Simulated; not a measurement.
System: AlP, space group P6_3mc (No. 186), 4 atoms in the cell.

```cif
data_structure
_symmetry_space_group_name_H-M 'P6_3mc'
_symmetry_Int_Tables_number 186
_cell_length_a 3.8877
_cell_length_b 3.8877
_cell_length_c 6.3807
_cell_angle_alpha 90.000
_cell_angle_beta 90.000
_cell_angle_gamma 120.000
_cell_volume 83.52
loop_
_atom_site_label
_atom_site_type_symbol
_atom_site_symmetry_multiplicity
_atom_site_Wyckoff_symbol
_atom_site_fract_x
_atom_site_fract_y
_atom_site_fract_z
_atom_site_occupancy
Al1 Al 2 b 0.33333 0.66667 0.00004 1
P1 P 2 b 0.33333 0.66667 0.37496 1
```

Computed with an electronic-structure code: DFT r2SCAN, scalar-relativistic, plane waves, PAW, no spin polarisation, 9×9×4 k mesh, 500 eV cutoff.

Predict the main features of the band structure and density of states. The path is Γ–M–K–Γ–A–L–H–A|L–M|H–K.

The bands leave a gap. The gap along this path is 2.31 eV and indirect, from the valence-band top at Γ to the conduction-band bottom at M; the smallest direct gap is 2.85 eV, at Γ. Two bands meet at the valence-band top at Γ: it is doubly degenerate (spin aside). The next level lies only 0.11 eV lower. The top valence band spans 2.5 eV and the lowest conduction band 2.0 eV. The direct gaps are 4.78 eV at H, 4.20 eV at A and 2.85 eV at Γ.

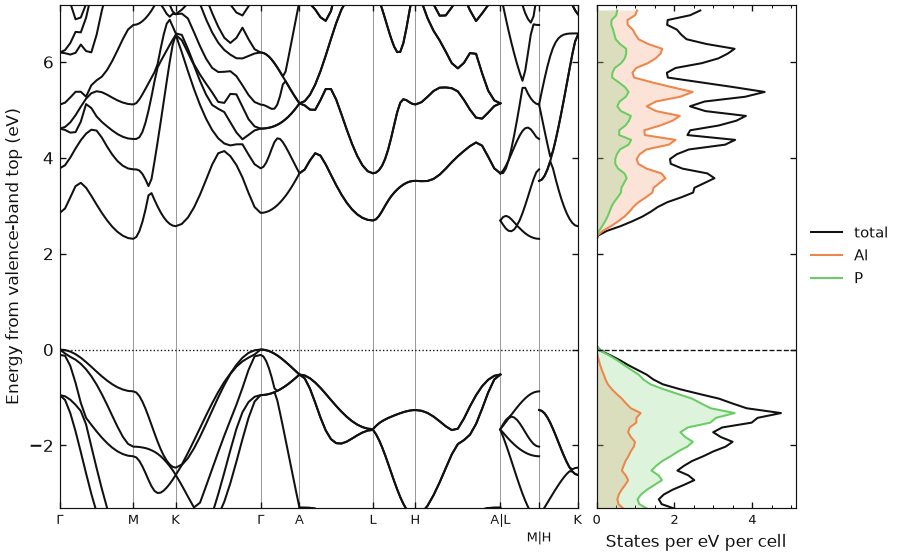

Band structure and density of states. Energies are counted from the top of the valence band. The partial curves are projected on Löwdin-orthogonalised atomic shells.

Cost: the r2SCAN single point behind this (4 atoms in its input) needed 93 s (wall time) on one thread of Intel Xeon Platinum 8488C (Sapphire Rapids). Launch command: `dft run input.yaml --threads 1 --pin off --max-ram 2560MiB --backend cpu --events-out ev --progress --plain --runs-dir out`. The host was shared, so the time is rough. The program was a development build.
